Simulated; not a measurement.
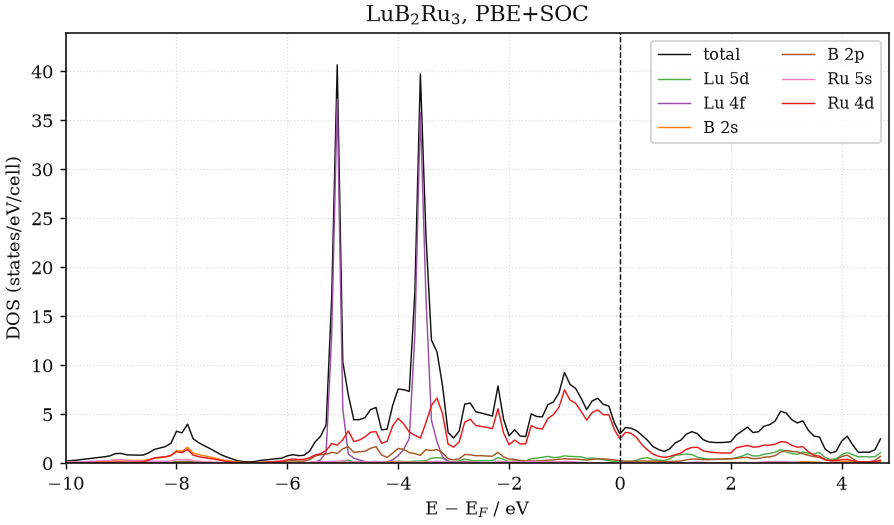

Density of states. Energies are counted from the Fermi level. The partial curves are projected on Löwdin-orthogonalised atomic shells.

Structure: LuB2Ru3, space group P6/mmm (No. 191), 6 atoms in the cell, LuB2Ru3 type.

Method: DFT PBE, spin-orbit coupling, plane waves, PAW, 6×6×10 k mesh, 420 eV cutoff.

**What is the density of states at the Fermi level?**

It is a metal. The density of states at the Fermi level is about 4 per eV and cell (mean within 0.25 eV), or 0.67 per atom.

**Where is the centre of the Lu 4f band?**

Over the range shown, the centre of the Lu 4f weight lies 4.2 eV below the Fermi level, and the shell is essentially full.

**Which states dominate at the Fermi level?**

By projected weight, the states within 0.3 eV of the Fermi level are Ru 4d (85 %).

The PBE single point with spin-orbit coupling behind this (6 atoms in its input) needed 40 s (wall time) on 4 threads of Arm Neoverse V1, with a peak memory of 1.1 GiB. The host was shared, and the program was a development build.
